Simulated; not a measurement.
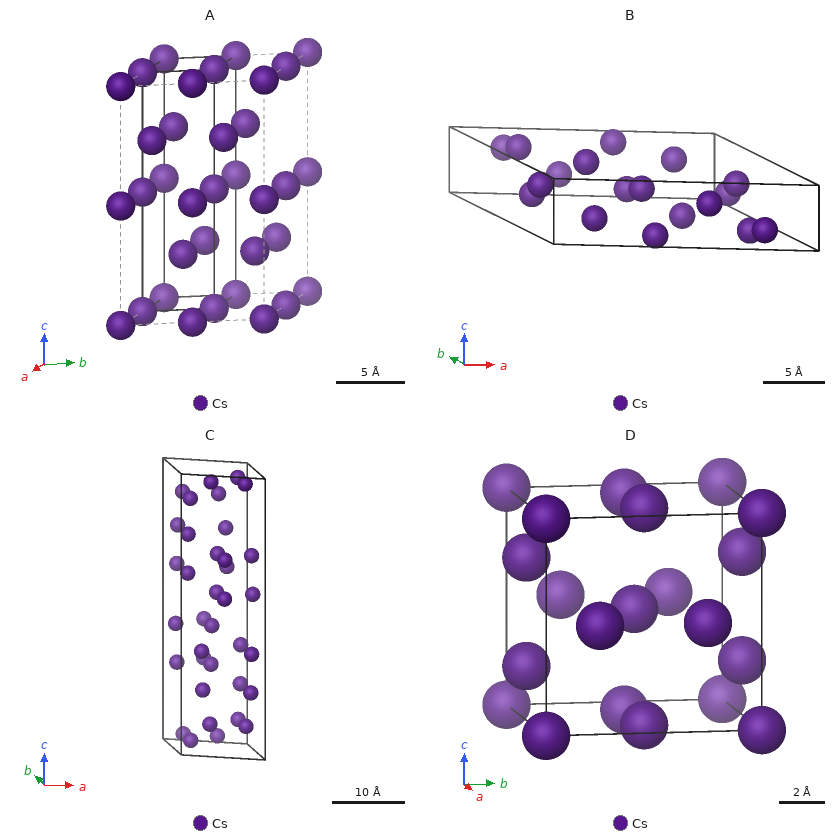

Four structures of Cs, each relaxed to rest (conventional cells in solid outline, small ones repeated, each panel with its own scale). Method: DFT PBE, scalar-relativistic, plane waves, PAW, without spin polarisation.

**What are the structures shown?**

A: double hexagonal close-packed (α-La type), P6_3/mmc; B: 18 atoms a cell on a rhombohedral (trigonal R) lattice, R-3; C: 36 atoms a cell on a rhombohedral (trigonal R) lattice, R-3m; D: β-tungsten (A15) type, Pm-3n.

**Rank them by energy, lowest first.**

A, then D (+9 meV/atom), B (+41 meV/atom) and C (+134 meV/atom), energies at zero smearing.

**Collect the results in a table.**

| panel | structure | E − E(lowest) (meV/atom) | volume (Å³/atom) | gap (eV) |
| --- | --- | --- | --- | --- |
| A | P6_3/mmc | 0 | 116.5 | metal |
| D | Pm-3n | 9 | 118.2 | metal |
| B | R-3 | 41 | 128.3 | metal |
| C | R-3m | 134 | 149.3 | metal |

Some of these may be structure types tried for this composition rather than known phases, and the most stable form need not be among them. Gaps are taken on the k-mesh, the band path or extra points of each run.

Time and hardware: 4 timed runs behind this (PBE cell relaxation; inputs of 4 to 12 atoms) took 86 s to 4.9 min of wall time each, on 1 to 4 threads (processor not recorded). The program was a development build.
